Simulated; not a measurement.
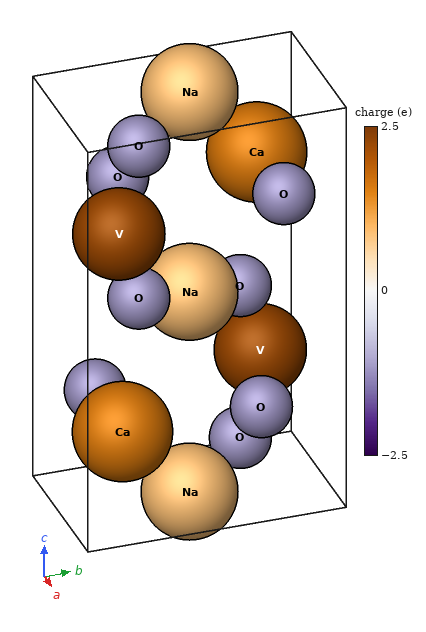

View slightly off an axis, drawn as a spheres-only model. Thin lines show the simulation cell, with boundary atoms drawn in all their periodic places. The atoms of this NaCaVO4 cell are coloured by their Bader charge.

Results below were computed with DFT, PAW plane waves, PBE+U; the settings were a basis cut at 420 eV, the zone sampled with 4×4×3 points, cold smearing of 0.21 eV, U_eff = 6.15 eV on V d, collinear spins. The pressure of the cell is 16 GPa.

Which element is the most positive, and which the most negative?

Answer. Most positive: V; most negative: O. Charges: about Na +0.9 e; Ca +1.6 e; V +2.2 e; O -1.2 e.

What is drawn is a structure as deposited in the Crystallography Open Database, scaled to 99.2 % of the listed volume; it hasn't been relaxed. It went into a calculation with the program.

At this level of theory the cell isn't at rest (compressed, at 16 GPa and force components up to 3.7 eV/Å), so its distances can differ from those at equilibrium, the more so the softer the solid.

Timing: the run behind this (14 atoms in its input) took 2.1 min of wall time on 2 threads (processor not recorded). The program was a development build.
